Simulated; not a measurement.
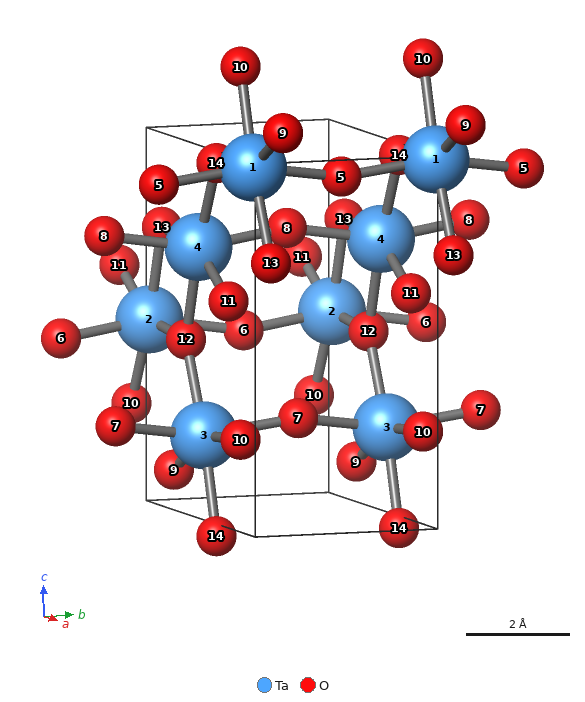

**Figure 1.** The input geometry (ball-and-stick view of the cell of the calculation, seen slightly off an axis; bonded neighbours outside the cell are drawn too; atoms are numbered from 1 in the order of the input). An atom can appear more than once, as a periodic image. Near neighbours in the periodic cell (some may lie outside the picture): Ta has 6 O at 1.92 to 2.09 Å; O has 2 Ta at 1.92 Å; O has 3 Ta at 2.03 to 2.09 Å.

**Band-structure calculation, with input and output: Ta2O5 (part 1 of 2)**

Ta2O5 (Pbam, 14 atoms in the cell), computed with DFT r2SCAN, scalar-relativistic, plane waves, PAW, no spin polarisation.

The structure derives from a Materials Project entry. Figures and captions count atoms from 1; the log counts them from 0 in places.

What the program printed
```
Warning: at least one further symmetry operation maps every atom of the structure, as the run holds it, onto an atom to within 2.08e-5 (fractional), and is not used: no operation is sought that the atoms, as the run holds them, miss by more than 2.00e-5, twice crystal.symmetry.tolerance (1.0e-5). The run uses 2 unitary operations. The run imposes no operation that its atoms and lattice do not hold. Figures that only the operations left out would make equal are not made equal, and some can differ by far more than the structure misses those operations by: interpolated phonon frequencies and what the tetrahedron methods give by atom among them (crystal.symmetry.tolerance lists what is known). If the more symmetric structure is meant (of a frozen-density pass: in the run whose state it reads), write the positions to more decimals or symmetrise them. If the atoms are displaced on purpose, the operation is rightly left out
scf.n_extra_bands = 35 over 56 filled bands (N_el = 112.0): the run solves 91 bands
Engine: dft, x86_64-unknown-linux-gnu
Pseudopotentials: kind: paw
Pseudopotential: Ta, paw, valence charge 13, recommended cutoff 500 eV (meta_gga), Ta.paw
Pseudopotential: O, paw, valence charge 6, recommended cutoff 500 eV (meta_gga), O.paw
Functional definition: r2SCAN
  parameter k0 = 0.174
  parameter k1 = 0.065
  parameter a1 = 4.9479
  exchange = r2scan_x(k0 = k0, k1 = k1, a1 = a1)
  correlation = r2scan_c
Crystal: 14 atoms, lattice volume = 172.374 Å³
Basis set: ecut = 500 eV, 4365 PW (Γ), exchange–correlation on 192×120×216 points (64 copies of the dense FFT grid, shifted against one another)
Bands: 91, of which v1, the nominal top of the filled ones, is band 56 counted from 1 (55 counted from 0)
Symmetry: 2 space group operations
Space group: Pm (ITA 6), of the structure as read, at distance tolerance 5.6e-5 Å
k-points: 70 of 192 (time reversal used)
Non-local potential: Ta, projectors of the file, l = 0: 3, l = 1: 2, l = 2: 2, l = 3: 1
Non-local potential: O, projectors of the file, l = 0: 2, l = 1: 2, l = 2: 1
PAW form: soft (Blöchl's): semilocal exchange-correlation on the pseudo side does not see the compensation charge
PAW frozen core: Ta, regenerated for the run's functional (the file was generated under x = pbe(κ = 0.804, μ = 0.2195149727645171), c = pbe(β = 0.06672455060314922))
PAW frozen core: O, regenerated for the run's functional (the file was generated under x = pbe(κ = 0.804, μ = 0.2195149727645171), c = pbe(β = 0.06672455060314922))
PAW one-centre angular grid: Ta, 590 points (default); XC on 160 Gauss nodes
PAW one-centre angular grid: O, 302 points (default); XC on 160 Gauss nodes
Initial density: superposition of atomic densities (neutral atoms: chi_scale 0, normalization atom), corrected by the library's trained network
Initial wavefunctions: pseudopotential atomic-orbital guess
Functional: x = r2scan, c = r2scan; τ floored in thin density (d = 2e-4 eV/Å³)
SCF iter   1: F=—  HF=-45479.919923 eV  |F-HF|=—  |Δ(HF+E_count)|=         —  Δρ=1.27e-2  dr2=3.15e-1  dr2_τ=9.64e-1  ethr=1.77e-3  ⟨swp⟩=6.0  Hψ=27114  notcnv=0  defer=663
preconditioner: auto → Resta (q_TF=auto, 2.539 Å⁻¹)  ε∞=3.3  [insulator: Δε(μ)=2.951 eV  Ē_g=16.803 eV  σ=0.020 eV  W_gap=1.00  n_scr=42 (ndim 8)  ℏωp=25.3 eV  f_vac=0.077  D(μ)=0.00/eV (n_scr^D=0)  ε∞_Penn≈3.3]
SCF iter   2: F=—  HF=-45480.064714 eV  |F-HF|=—  |Δ(HF+E_count)|=   1.45e-1  Δρ=6.47e-3  dr2=2.64e-2  dr2_τ=1.79e-2  ethr=2.81e-4  ⟨swp⟩=2.0  Hψ=10451  notcnv=0  defer=2009
SCF iter   3: F=—  HF=-45480.066675 eV  |F-HF|=—  |Δ(HF+E_count)|=   1.96e-3  Δρ=2.97e-3  dr2=8.77e-3  dr2_τ=9.69e-4  ethr=2.36e-5  ⟨swp⟩=2.3  Hψ=6563  notcnv=0  defer=2009
SCF iter   4: F=—  HF=-45480.067220 eV  |F-HF|=—  |Δ(HF+E_count)|=   5.45e-4  Δρ=6.94e-4  dr2=6.54e-4  dr2_τ=1.15e-4  ethr=7.83e-6  ⟨swp⟩=2.0  Hψ=6836  notcnv=0  defer=2009
SCF iter   5: F=—  HF=-45480.067143 eV  |F-HF|=—  |Δ(HF+E_count)|=   7.69e-5  Δρ=1.94e-4  dr2=5.47e-5  dr2_τ=7.61e-6  ethr=5.84e-7  ⟨swp⟩=2.0  Hψ=7128  notcnv=0  defer=2009
SCF iter   6: F=—  HF=-45480.067408 eV  |F-HF|=—  |Δ(HF+E_count)|=   2.65e-4  Δρ=6.56e-5  dr2=8.42e-6  dr2_τ=5.95e-7  ethr=4.88e-8  ⟨swp⟩=2.0  Hψ=7138  notcnv=0  defer=2009
SCF iter   7: F=—  HF=-45480.067408 eV  |F-HF|=—  |Δ(HF+E_count)|=   3.47e-8  Δρ=1.50e-5  dr2=4.04e-7  dr2_τ=2.97e-8  ethr=7.51e-9  ⟨swp⟩=2.0  Hψ=7080  notcnv=0  defer=2009
SCF iter   8: F=—  HF=-45480.067408 eV  |F-HF|=—  |Δ(HF+E_count)|=   4.85e-8  Δρ=8.26e-6  dr2=1.01e-7  dr2_τ=1.10e-8  ethr=8.93e-11  ⟨swp⟩=15.3  Hψ=46618  notcnv=0
SCF iter   9: F=-45480.067408 eV  HF=-45480.067408 eV  |F-HF|=7.57e-10  |Δ(HF+E_count)|=   1.77e-8  Δρ=1.68e-6  dr2=3.58e-9  dr2_τ=6.95e-10  ethr=8.93e-11  ⟨swp⟩=8.3  Hψ=28869  notcnv=0
SCF 1 converged in 9 iterations: F = -45480.067408 eV  dr2 = 3.58e-9
  greatest PAW one-centre occupation: 0.998 electrons in one spin orbital (limit 2), on the Ta atom at site 2 (counted from 0), in its partial waves of l = 0
```

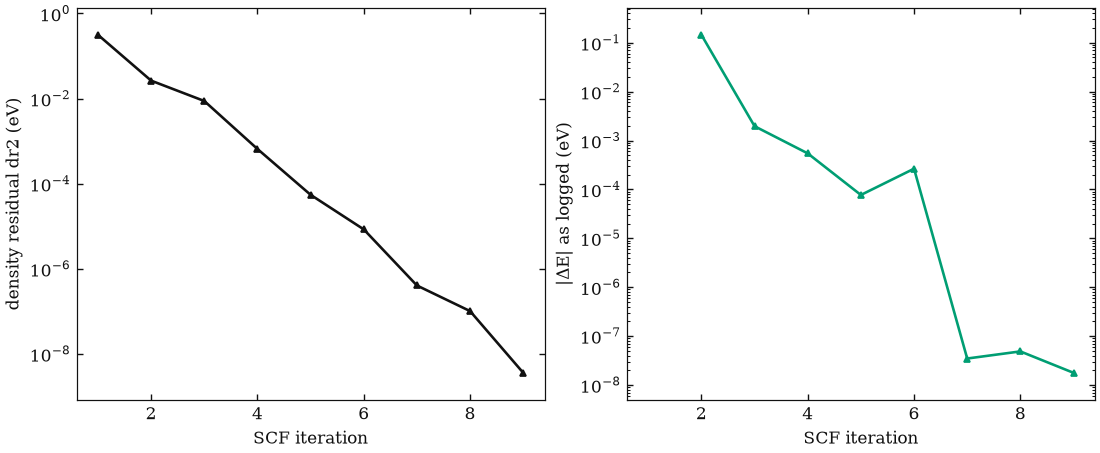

**Figure 2.** Convergence of the self-consistent field: density residual dr2 and size of the energy change against the SCF iteration. The residual falls at every step.

```
NSCF: frozen V_eff on 124 k-points
NSCF: frozen V_eff on 196 k-points
SCF converged after 9 iterations
Free energy (F): -45480.067408 eV
Harris-Foulkes:  -45480.067408 eV  (|F-HF|=7.57e-10)
Internal energy: -45480.067408 eV  (E = F + TS)
E sigma→0 (E₀):  -45480.067408 eV
Fermi energy:    9.882031 eV
--- Per-component energies (eV) ---
  E_band       = -1016.490583
  E_kinetic    = 3218.059679
  E_local      = -7258.082302  (includes V_loc(G=0)·N_el)
  E_nonlocal   = 531.109998
  E_hartree    = 2585.918450
  E_xc         = -1547.853370
  E_vxc        = -1938.088669  (∫ρ·V_xc dr)
  E_paw        = -35293.431804  (= ΣΔE_a)
  E_vpaw       = -853.227990  (= ΣTr[D̂ρ^β])
  E_aug_tail   = 0.010576  (compensation charges beyond the density's cutoff)
  E_vtau       = 111.889904  (kinetic-family band-sum trace: ∫τ·v_τ [+ j·A + Jᵃ·Aᵃ] dr)
  E_ewald      = -7712.454105
  E_core_change = -3.344530  (= ΣΔE_core)
  E_smearing   = -0.000000  (= −TS)
  E_closure    = 0.000000  (closes the sum)
  Σ components = -45480.067408   (vs F -45480.067408, Δ=0.00e0)
--- Forces (eV/Å), atoms counted from 1 ---
  atom   1  Ta     0.00143787     0.00000000     0.00008684
  atom   2  Ta    -0.00177100     0.00000000    -0.00004695
  atom   3  Ta    -0.00122100     0.00000000    -0.00028480
  atom   4  Ta     0.00123940     0.00000000    -0.00030627
  atom   5  O      0.00029752     0.00000000    -0.00014351
  atom   6  O     -0.00024822     0.00000000    -0.00082136
  atom   7  O     -0.00020464     0.00000000     0.00033507
  atom   8  O      0.00045544     0.00000000     0.00026632
  atom   9  O     -0.00027292     0.00000000    -0.00005282
  atom  10  O      0.00028799     0.00000000    -0.00006027
  atom  11  O     -0.00014691     0.00000000     0.00024356
  atom  12  O     -0.00008285     0.00000000     0.00091473
  atom  13  O      0.00020675     0.00000000    -0.00084636
  atom  14  O      0.00000927     0.00000000     0.00076689
  max |Σ_I F_I| component: 5.10e-5 eV/Å
--- Stress (GPa, compression-positive) ---
        0.007105       0.000000       0.000570
        0.000000       0.023040       0.000000
        0.000570       0.000000       0.011092
  P = ⅓ Tr σ = 0.0137 GPa (0.137 kbar)
--- Band table (eV; the first three rows and the last of 70) ---
  k-point 0: bands = ["-61.2336", "-61.2293", "-61.2260", "-61.2259", "-27.2808", "-27.2244", "-27.2124", "-27.1876", "-27.1391", "-27.0833", "-26.9886", "-26.9837", "-26.9836", "-26.9768", "-26.9702", "-26.9700", "-11.1383", "-10.1787", "-10.1094", "-9.9947", "-9.8350", "-9.8253", "-9.7973", "-9.5324", "-9.3721", "-9.2678", "1.8337", "2.3883", "2.7161", "3.1772", "3.6121", "4.0462", "4.3939", "4.9071", "4.9980", "5.0276", "5.2011", "5.3360", "5.6052", "5.8610", "6.0706", "6.0725", "6.3499", "6.3753", "6.5819", "6.5959", "6.6577", "6.6996", "6.7442", "6.8485", "7.0462", "7.2643", "7.3644", "7.5126", "7.5860", "7.7380", "11.5196", "11.5281", "11.8426", "11.9086", "12.1422", "12.8786", "13.4310", "13.6332", "13.6775", "13.8906", "13.9218", "14.0456", "15.1968", "16.2899", "16.5679", "16.5916", "17.4969", "17.5536", "17.9408", "18.0137", "18.0987", "19.0937", "20.1684", "20.3523", "20.8488", "21.1785", "22.3482", "22.7317", "22.9731", "23.0284", "23.8903", "24.7214", "24.8107", "25.1775", "25.5033"]
  k-point 1: bands = ["-61.2331", "-61.2301", "-61.2259", "-61.2259", "-27.2679", "-27.2123", "-27.2038", "-27.1904", "-27.1492", "-27.0969", "-26.9895", "-26.9872", "-26.9864", "-26.9791", "-26.9698", "-26.9696", "-11.0115", "-10.3264", "-10.0734", "-9.9061", "-9.8387", "-9.8098", "-9.8059", "-9.5091", "-9.4751", "-9.3313", "2.0978", "2.4893", "2.7701", "3.1929", "3.6898", "3.8291", "4.3753", "4.7603", "4.9283", "5.1512", "5.1659", "5.4153", "5.5054", "5.6651", "6.0022", "6.1609", "6.2721", "6.3413", "6.5211", "6.5832", "6.6069", "6.6474", "6.8163", "6.8386", "7.0182", "7.2328", "7.4520", "7.5218", "7.5369", "7.7101", "11.3812", "11.7975", "11.9682", "12.3596", "12.3648", "12.9393", "13.3168", "13.4988", "13.6644", "13.7235", "13.8445", "13.8875", "15.7030", "16.4167", "16.5071", "16.8626", "17.2006", "17.3699", "17.7137", "17.9591", "18.0486", "18.7047", "20.1387", "20.4083", "21.2476", "21.3636", "22.1885", "22.3619", "23.2484", "23.4920", "24.2415", "24.3440", "24.6124", "25.2867", "25.4758"]
```

Cost: the r2SCAN single point behind this (14 atoms in its input) needed 6.6 min (wall time) on 4 threads of Intel Xeon at 2.5 GHz (Skylake/Cascade Lake), with a peak memory of 2.7 GiB. Command: `dft run input.yaml --threads 4 --pin off --max-ram 10240MiB --backend cpu --events-out ev --progress --plain --runs-dir out`. The host was shared, and the program was a development build.
